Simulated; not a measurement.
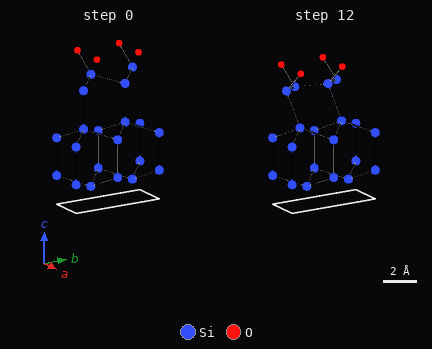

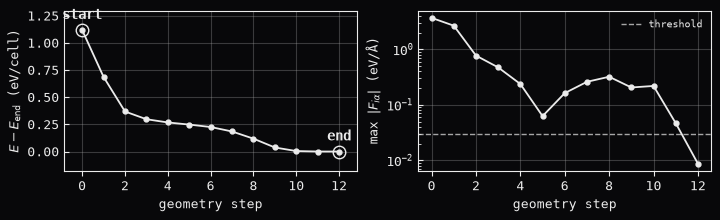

First and last geometry of a constrained relaxation of a slab of composition Si6O (cut from the Fd-3m phase), with the history of the run. The picture is a ball-and-stick view of the 1 × 2 repeat of the cell, outlined in the plane, without the vacuum, seen slightly off an axis.

Case: O put at a bridge Si-Si site. The slab is the (1 1 1) face of Si with O on it. 3 atoms are held fixed.

All numbers below come from DFT PBEsol, scalar-relativistic, plane waves, PAW. Set-up: plane-wave cutoff 420 eV; k-point mesh 9 × 9 × 1; occupations gaussian; smearing width 0.05 eV; collinear spin; dipole correction; atoms relaxed in a fixed cell; force threshold 0.03 eV/Å; at most 70 steps.

Question: Read the history and describe the run.

Answer: It converged. The largest move is that of the O atom, 1.41 Å at 45° to the normal (−c side). By element the largest moves are O 1.41 Å, Si 1.33 Å. The lattice vectors keep their values. Some distances before and after: Si–Si 3.800 → 2.433 Å, O–Si 2.334 → 1.670 Å, Si–Si 2.318 → 2.183 Å, O–Si 1.770 → 1.686 Å. New near contacts form: O–Si (2.33 → 1.67 Å). Bond angles that change, for instance: Si–Si–Si 106.9° → 61.3°, Si–Si–Si 109.0° → 83.9°, Si–Si–O 121.8° → 106.6°. Over 12 geometry steps the energy falls by 1.119 eV per cell of the calculation. Largest force component left free by the constraints: 3.7 eV/Å at the start, 0.0087 eV/Å at the end. The program noted that the starting moments weren't kept.

```
step  E − E(0), meV/atom  largest force component, eV/Å
   0                0.00                         3.6993
   1              -61.65                         2.6748
   2             -107.16                         0.7724
   3             -117.32                         0.4730
   4             -121.57                         0.2373
   5             -124.37                         0.0626
   6             -127.57                         0.1628
   7             -133.45                         0.2602
   8             -142.89                         0.3211
   9             -154.50                         0.2056
  10             -159.18                         0.2191
  11             -159.78                         0.0467
  12             -159.81                         0.0087
```

Limits of the set-up: the periodic images lie only 3.8 Å apart, so the values are limited by the cell's size.

Cost: the PBEsol relaxation behind this (7 atoms in its input) took 9 min on one thread of Intel Xeon 6975P-C (Granite Rapids), with a peak memory of 0.87 GiB. Command: `dft run input.yaml --threads 1 --pin off --max-ram 2560MiB --backend cpu --events-out ev --progress --plain --runs-dir out`. The host was shared with other jobs. The program was a development build.
